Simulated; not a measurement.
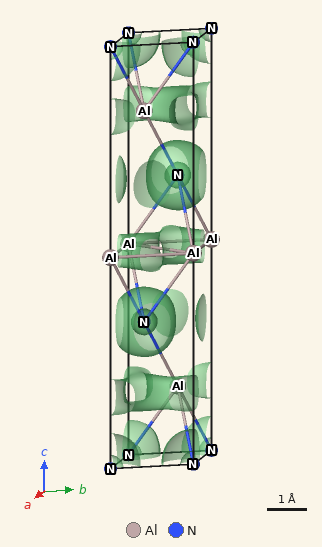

*AlN. Isosurface of the electron localisation function at 0.6 (green), seen slightly off an axis. Only the valence region is drawn (cores and ρ < 0.01 e/Å³ removed). Sticks mark near contacts.*

Space group R-3m; a cell that goes back to a database of computed crystals (as listed there, or changed since), not necessarily the ambient phase; computed pressure about 65 GPa in this cell.

The calculation used an electronic-structure code, DFT PBE, scalar-relativistic, plane waves, PAW.

Question: What do the ELF domains correspond to?

Answer: At this value the surface marks out three regions wrapped around N (the valence shell of each) and sheets that run through the cell in two directions, counted in one cell of 6 atoms. Any copies at cell faces, edges or corners count once. Along the contacts the grid gives the following. Al–N (2.28 Å): the ELF peaks at about 0.80 in the valence shell of N, 0.6 Å from its nucleus, and is about 0.40 at the midpoint. Al–Al (2.28 Å): the ELF peaks at about 0.75 between the atoms.

Run time: a run of the PBE single point behind this (2 atoms in its input) took 1.3 s of wall time on one thread of AMD EPYC 7R13 (Zen 3), with a peak memory of 0.34 GiB. The host was shared, and the program was a development build.
